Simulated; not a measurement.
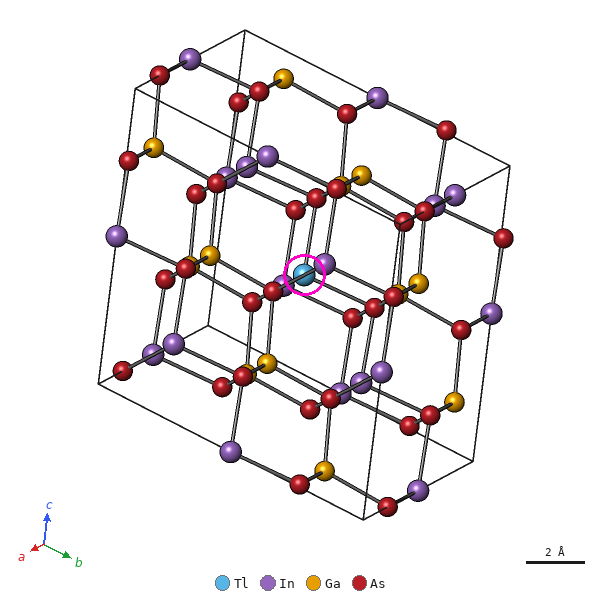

Drawn in the ball-and-stick manner and seen slightly off an axis. Atoms at the boundary of the supercell (the box) are drawn once for each face, edge or corner they touch. The host is InGaAs₂, in a cell of 32 sites, and the cell is neutral. A ring marks the defect's site.

### Which defect is modelled here, and what are its neighbours?

Thallium on an indium site (a substitutional impurity). It is bonded to four As in a tetrahedral arrangement at about 2.7 Å.

The atoms were relaxed in the host's cell with DFT PBE, scalar-relativistic, plane waves, PAW.

The PBE relaxation behind this (32 atoms in its input) took 2 min on 4 threads of Intel Xeon 6975P-C (Granite Rapids), with a peak memory of 4.6 GiB. The machine was shared, and the program was a development build.
